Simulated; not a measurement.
Input file:

```
crystal:
  lattice:
    - [5.4423574058, 5.4423574058, -5.4423574058]
    - [-5.4423574058, -5.4423574058, -5.4423574058]
    - [-5.4423574058, 5.4423574058, 5.4423574058]
  atoms:
    - { symbol: Zn, position: [0.25, 0.5, 0.25] }
    - { symbol: Zn, position: [0.5, 0.25, 0.25] }
    - { symbol: Zn, position: [0.75, 0.0, 0.25] }
    - { symbol: Zn, position: [0.75, 0.5, 0.75] }
    - { symbol: Zn, position: [0.0, 0.5, 0.5] }
    - { symbol: Zn, position: [0.25, 0.25, 0.5] }
    - { symbol: Zn, position: [0.5, 0.0, 0.5] }
    - { symbol: Zn, position: [0.75, 0.75, 0.5] }
    - { symbol: Zn, position: [1.0, 0.75, 0.25] }
    - { symbol: Zn, position: [0.5, 0.5, 0.0] }
    - { symbol: Zn, position: [0.75, 0.25, 0.0] }
    - { symbol: Zn, position: [0.0, 0.25, 0.75] }
    - { symbol: Zn, position: [0.25, 1.0, 0.75] }
    - { symbol: Zn, position: [0.5, 0.75, 0.75] }
    - { symbol: Zn, position: [0.0, 0.0, 0.0] }
    - { symbol: Zn, position: [0.25, 0.75, 0.0] }
    - { symbol: S, position: [0.25, 0.5, 0.0] }
    - { symbol: S, position: [0.5, 0.25, 0.0] }
    - { symbol: S, position: [0.75, 0.0, 0.0] }
    - { symbol: S, position: [0.75, 0.5, 0.5] }
    - { symbol: S, position: [0.0, 0.5, 0.25] }
    - { symbol: S, position: [0.25, 0.25, 0.25] }
    - { symbol: S, position: [0.5, 0.0, 0.25] }
    - { symbol: S, position: [0.75, 0.75, 0.25] }
    - { symbol: S, position: [0.0, 0.75, 0.0] }
    - { symbol: S, position: [0.5, 0.5, 0.75] }
    - { symbol: S, position: [0.75, 0.25, 0.75] }
    - { symbol: S, position: [0.0, 0.25, 0.5] }
    - { symbol: S, position: [0.25, 0.0, 0.5] }
    - { symbol: S, position: [0.5, 0.75, 0.5] }
    - { symbol: S, position: [0.0, 0.0, 0.75] }
    - { symbol: S, position: [0.25, 0.75, 0.75] }
basis:
  ecutwfc: 420
  xc_grid: 2
kpoints:
  mp_grid: { grid: [2, 2, 2], shift: [0.5, 0.5, 0.5] }
hamiltonian:
  xc: pbe
scf:
  occupations: { method: gaussian, width: 0.02 }
output:
  forces: true
  stress: true
  eigenvalues: true
  write_density: true
  write_potential: true
  elf: true
  volumetric_format: npy
```

Launched as:

```sh
dft run input.yaml --threads 8 --pin off --max-ram 16384MiB --backend cpu --events-out ev --progress --plain --runs-dir out
```

Space group F-43m; a cell that goes back to a database of computed crystals (as listed there, or changed since), not necessarily the ambient phase.

All numbers below come from DFT PBE, scalar-relativistic, plane waves, PAW.

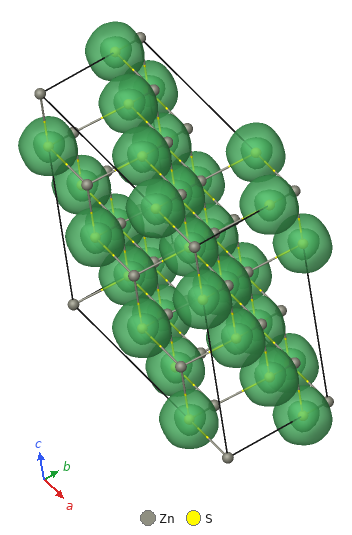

ZnS. Isosurface of the electron localisation function at 0.75 (green), seen slightly off an axis. Core shells and regions of very low density are left out. Sticks mark near contacts.

What do the ELF domains correspond to?

The ELF exceeds this value in 16 regions wrapped around S (the valence shell of each), counted in one cell of 32 atoms. Any copies at cell faces, edges or corners count once. Along the contacts the grid gives the following. Zn–S (2.36 Å): the ELF peaks at about 0.90 in the valence shell of S, 0.9 Å from its nucleus, and is about 0.55 at the midpoint.

Does the calculation make it a metal, or give it a gap?

It is gapped, with a Kohn–Sham gap of 3.6 eV on the k-point mesh (the band edges may lie off the mesh, which would make the gap smaller).

The PBE single point behind this (32 atoms in its input) needed 7 s of wall time on 8 threads of Arm Neoverse V1, with a peak memory of 1.4 GiB. The host was shared, and the program was a development build.
